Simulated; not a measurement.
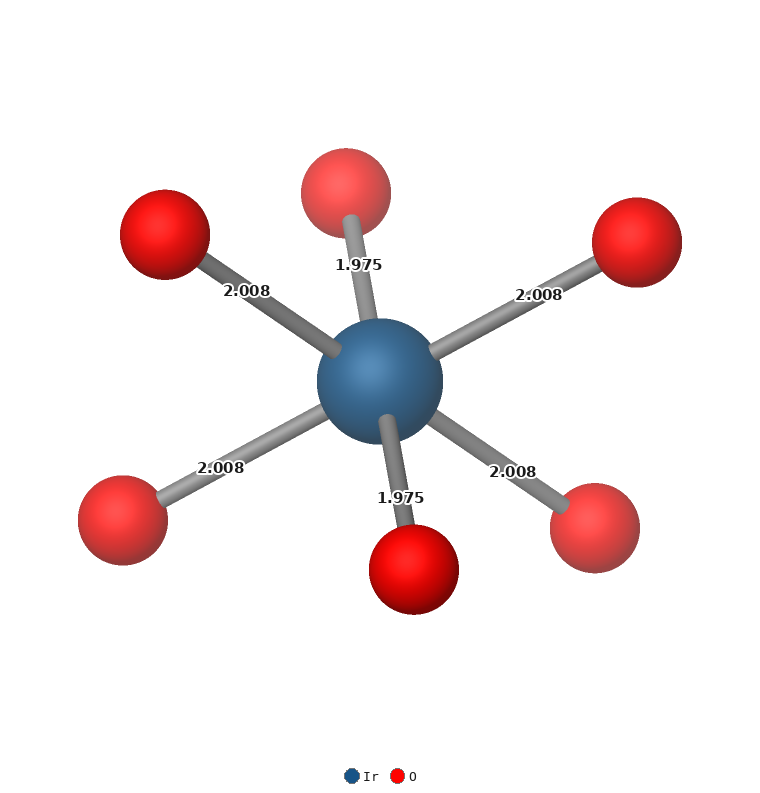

The surroundings of site Ir1 (at 0.500, 0.500, 0.500) in IrO2 (P4_2/mnm, No. 136), with bond lengths in Å.

The cell is taken from the end point of a relaxation with DFT PBE, scalar-relativistic, plane waves, PAW.

```yaml
crystal:
  lattice:
    - [4.52883, 0.00000, 0.00000]
    - [0.00000, 4.52883, 0.00000]
    - [0.00000, 0.00000, 3.17986]
  atoms:
    - { symbol: Ir, position: [0.50000, 0.50000, 0.50000] }
    - { symbol: Ir, position: [0.00000, 0.00000, 0.00000] }
    - { symbol: O, position: [0.69158, 0.69158, 0.00000] }
    - { symbol: O, position: [0.80842, 0.19158, 0.50000] }
    - { symbol: O, position: [0.30842, 0.30842, 0.00000] }
    - { symbol: O, position: [0.19158, 0.80842, 0.50000] }
```

Bond valence s = exp((R0 − d)/b), R0 fitted to published crystal structures with b = 0.37 Å; R0 in Å: Ir4+–O 1.875.

> Calculate the bond-valence sum of Ir1 from the bonds drawn.

2 × 0.763 + 4 × 0.698 = 4.32 v.u., against a formal valence of 4: overbonded (bonds short for this ion) by 0.32.

> And over the whole structure?

```csv
site,"x, y, z",formal valence,bond-valence sum,difference
Ir1,"0.500, 0.500, 0.500",+4,4.43,0.43
O1,"0.692, 0.692, 0.000",−2,2.21,0.21
```

These sums include all anions within 5 Å. The global instability index (root mean square of the differences over all atoms) is 0.30 v.u.: above 0.2, which by the usual rule of thumb marks a strained structure, or a parameter that doesn't suit the bond. Cells relaxed with PBE tend to have slightly long bonds, which would lower such sums; a cell held at other lengths needn't follow.

The PBE cell relaxation behind this (6 atoms in its input) took 50 s of wall time on one thread of AMD EPYC 7R13 (Zen 3). Launch command: `dft run input.yaml --threads 1 --pin off --max-ram 2048MiB --backend cpu --events-out ev --progress --plain --runs-dir out`. The host was shared, so the time is rough. The program was a development build.
